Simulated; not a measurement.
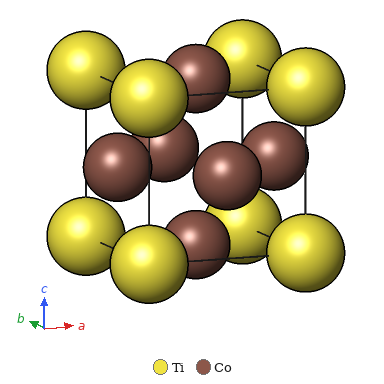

Structure drawing (spheres-only), viewed slightly off an axis. One simulation cell is outlined, and atoms on its boundary appear in each equivalent place.

```xyz
4
Lattice="3.5282 0.0000 0.0000 0.0000 3.5282 0.0000 0.0000 0.0000 3.5282" Properties=species:S:1:pos:R:3 pbc="T T T"
Ti    0.0000    3.5282    0.0000
Co    0.0000    1.7641    1.7641
Co    1.7641    3.5282    1.7641
Co    1.7641    1.7641    0.0000
```

Method used: DFT PBEsol, scalar-relativistic, plane waves, PAW. It ran with plane waves up to 420 eV, k-grid 12×12×12, Gaussian smearing of 0.1 eV, collinear spins. The state is ferromagnetic.

Predict the Bader charges.

Answer. Ti +1.26 e; Co -0.42 e.

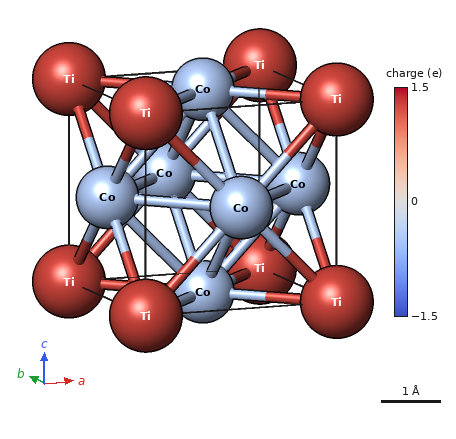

The atoms coloured by those charges.

Provenance: a structure as deposited in the Crystallography Open Database. Earlier steps of the study may have refined or changed the cell and positions. It was run through an electronic-structure code as a DFT input.

Run time: a run of the calculation behind this (4 atoms in its input, 2 SCF iterations) needed 66 s on one thread of Intel Xeon Platinum 8375C (Ice Lake), with a peak memory of 0.64 GiB. The host was shared, and the program was a development build.
